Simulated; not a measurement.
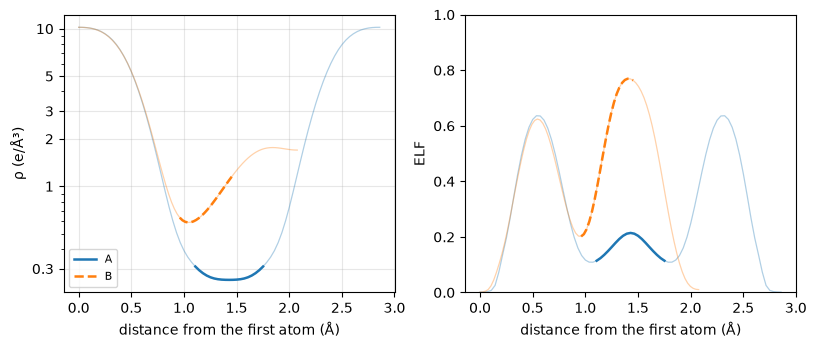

*Ti2C. Valence electron density and electron localisation function along straight lines between neighbouring atoms. Thin, pale parts lie inside the atomic spheres.*

Space group R-3m; a cell that goes back to a database of computed crystals (as listed there, or changed since), not necessarily the ambient phase; computed pressure about 8 GPa in this cell; computed without spin polarisation.

All numbers below come from an electronic-structure code, DFT PBEsol, scalar-relativistic, plane waves, PAW.

Core electrons are frozen (PAW), and the valence fields are smoothed inside the atomic spheres.

Question: Which curve belongs to which contact (Ti–C and Ti–Ti)? The first atom named is at distance zero.

Answer: Curve A: Ti–Ti (2.86 Å): the density is about 0.25 e/Å³ at the midpoint; the ELF is about 0.20 at the midpoint: no localised pair shows between them. Curve B: Ti–C (2.08 Å): ρ at the midpoint is about 0.59 e/Å³; the ELF peaks at about 0.75 in the valence shell of C, 0.7 Å from its nucleus, and is about 0.25 at the midpoint.

Timing: the PBEsol cell relaxation behind this (3 atoms in its input) took 1.9 min on one thread of Intel Xeon 6975P-C (Granite Rapids), with a peak memory of 0.74 GiB. The host was shared, so the time is rough. The program was a development build.
